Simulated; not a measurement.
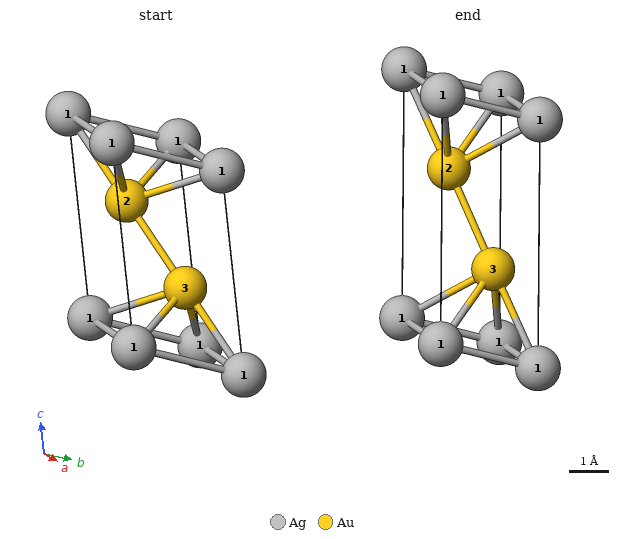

The structure of a crystal of AgAu2 (set up in I4/mmm) before (left) and after (right) a relaxation, at one scale.

Style: ball-and-stick. Shown: the cell of the calculation, slightly off an axis.

Case: 1 of 3 Au sites taken by Ag, cell and atoms relaxed.

All numbers below come from an electronic-structure code, DFT PBEsol, scalar-relativistic, plane waves, PAW.

The input:
```yaml
crystal:
  lattice:
    - [3.2365264255, 0.0, 0.0]
    - [0.0, 3.2365264255, 0.0]
    - [-1.6182632128, -1.6182632128, 4.8547896383]
  atoms:
    - { symbol: Ag, position: [0.0, 0.0, 0.0] }
    - { symbol: Au, position: [0.3333333333, 0.3333333333, 0.6666666667] }
    - { symbol: Au, position: [0.6666666667, 0.6666666667, 0.3333333333] }
basis:
  ecutwfc: 420
kpoints:
  mp_grid: { grid: [14, 14, 14] }
hamiltonian:
  xc: pbesol
scf:
  occupations: { method: gaussian, width: 0.1 }
output:
  forces: true
  stress: true
  eigenvalues: true
  write_density: true
  write_potential: true
  elf: true
  volumetric_format: npy
relax:
  adjacent_minimum: "off"
  f_tol: 0.015
  max_steps: 60
  cell: { stress_tol: 0.15 }
```

Command:
```bash
dft run input.yaml --threads 1 --pin off --max-ram 2560MiB --backend cpu --events-out ev --progress --plain --runs-dir out
```

### What changed between the two?

The largest moves relative to the cell, 0.014 Å, are those of Au2 and Au3. Au2 goes along [1 1 2]. Ag stays in place. The drawn cell changes as follows: a = b 3.237 → 2.862 Å (−11.6 %), c 5.367 → 6.496 Å (+21.0 %), α 107.5° → 102.7°, β 107.5° → 102.7°; the volume changes by −0.6 %. Some distances before and after: Ag1–Ag1 3.237 → 2.862 Å, Au2–Au2 3.237 → 2.862 Å, Au2–Au3 2.803 → 2.906 Å, Ag1–Au2 2.803 → 2.876 Å. The space group stays I4/mmm (No. 139). Over 14 accepted moves (16 points after the start) the energy falls by 37.0 meV per atom. Largest force component: 0.063 eV/Å at the start, 0.002 eV/Å at the end. Pressure: 0.00 GPa at the start and −0.02 GPa at the end. At 2 points the geometry stayed and the basis and grid were re-selected for the new cell (energy shift of 7.2 meV per atom at most each time).

Run time: the PBEsol cell relaxation behind this (3 atoms in its input) took 4.4 min on one thread of Intel Xeon Platinum 8124M (Skylake/Cascade Lake), with a peak memory of 0.65 GiB. The host was shared with other jobs. The program was a development build.
